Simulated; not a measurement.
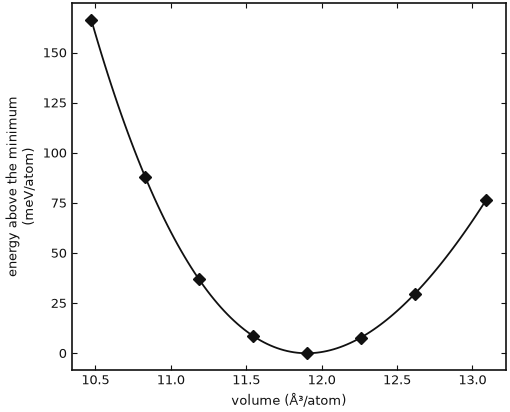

Plotted: energy above the minimum against volume.

Method: third-order Birch-Murnaghan fit to density functional energies at scaled volumes of the given relaxed cell, shape and atoms relaxed at each volume; energies count from the fitted minimum; plane waves with PAW datasets, Γ-centred k mesh. Level: PBEsol, no spin polarisation.

For which of these solids was it computed?
A. Sn₂Ir, Fm-3m (No. 225)
B. HfSiSe, P4/nmm (No. 129)
C. TaNi₃, I4/mmm (No. 139)

Answer. C, TaNi₃: energy above the minimum from 0.0 meV/atom to 166.2 meV/atom, V0 11.9 Å³/atom, B0 246 GPa. The others give: Sn₂Ir, energy above the minimum from 0.1 meV/atom to 157.4 meV/atom, V0 21.3 Å³/atom, B0 126 GPa; HfSiSe, energy above the minimum from −1.7 meV/atom to 122.6 meV/atom, V0 17.66 Å³/atom, B0 87.5 GPa.

For HfSiSe, limits of the calculation: poor fit; pressure derivative unusual.

For TaNi₃, limits of the calculation: no spin polarisation, a magnetic state may lie lower.

Run times: 24 of the runs behind this (inputs of 3 to 6 atoms) took 5.8 s to 4.1 min of wall time each (median 51 s), on 1 to 2 threads of various AMD EPYC, Arm Neoverse and Intel Xeon processors. The hosts were shared, and the program was a development build.
